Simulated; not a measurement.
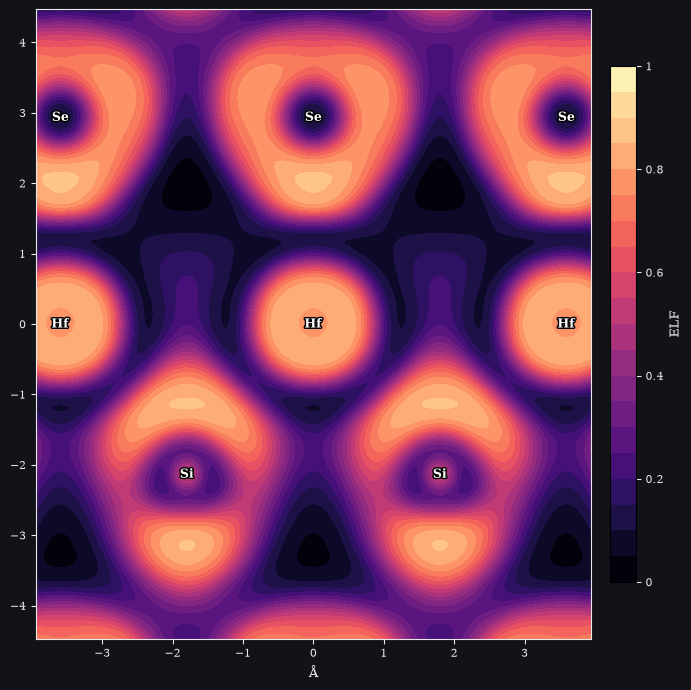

HfSiSe. Electron localisation function on the (100) plane of the conventional cell.

Space group P4/nmm; not relaxed (largest force 0.3 eV/Å); computed pressure about 3 GPa in this cell.

Theory: DFT, PAW plane waves, PBE.

In a PAW calculation such maps are meaningful between the atoms, not at the nuclei.

Q: Read the bonding off the picture.

A: Atoms in the plane: Hf, Si and Se.
Hf–Si (2.79 Å): the ELF peaks at about 0.80 in the valence shell of Si, 1.0 Å from its nucleus, and is about 0.45 at the midpoint.
Hf–Se (2.93 Å): the ELF is about 0.40 at the midpoint.
The features right at Hf lie inside the PAW spheres, where the map follows smoothed inner orbitals and isn't to be read closely.

Q: Which way does charge flow, and how much by Bader's partition?

A: Electrons move from Hf towards Si and Se. Bader charges: Hf +1.64, Si −0.61 and Se −1.02 e.

Q: Does the calculation give a band gap?

A: It has no gap at the Fermi level in this calculation.

Run time: the run behind this (6 atoms in its input) took 58 s (wall time) on one thread (processor not recorded). Launch command: `dft run input.yaml --threads 1 --pin off --max-ram 2560MiB --backend cpu --events-out ev --progress --plain --runs-dir out`. The program was a development build.
